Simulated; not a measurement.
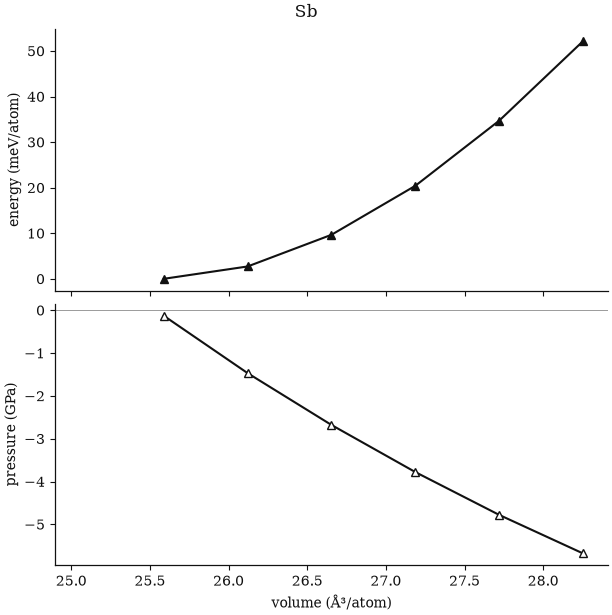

The picture above shows the energy and pressure against volume for Sb, space group P6_3/mmc (No. 194).

Structure:
```cif
data_structure
_symmetry_space_group_name_H-M 'P 1'
_symmetry_Int_Tables_number 1
_cell_length_a 3.3545
_cell_length_b 3.3545
_cell_length_c 5.4702
_cell_angle_alpha 90.000
_cell_angle_beta 90.000
_cell_angle_gamma 120.000
_cell_volume 53.31
loop_
_atom_site_label
_atom_site_type_symbol
_atom_site_fract_x
_atom_site_fract_y
_atom_site_fract_z
_atom_site_occupancy
Sb1 Sb 0.66667 0.33333 0.75000 1
Sb2 Sb 0.33333 0.66667 0.25000 1
```

Computed with an electronic-structure code: all-electron LAPW DFT, no spin polarisation; energies at scaled volumes of the given cell, shape and fractions fixed, counted from the fit's minimum, third-order Birch-Murnaghan fit. Level: LDA.

```json
{"setting": "k mesh", "value": "9×9×5"}
{"setting": "occupations", "value": "Fermi–Dirac"}
{"setting": "smearing width", "value": "0.05 eV"}
{"setting": "potentials", "value": "all electron LAPW, scalar relativistic"}
{"setting": "program settings", "value": "basis error eV/atom 0.001"}
```

The point at volume 25.05 Å³/atom is left out of the plot. What does the calculation give there?

| volume (Å³/atom) | energy (meV/atom) | pressure (GPa) |
| --- | --- | --- |
| 25.05 | 2.02 | 1.39 |

Limits of the calculation: the atomic fractions, and in a volume scan the shape, are frozen while scaling, which makes layered, chain and framework solids too stiff.

Time and hardware: a run of the LDA equation of state behind this (2 atoms in its input) took 31 s on one thread of Intel Xeon Platinum 8488C (Sapphire Rapids). The host was shared, and the program was a development build.
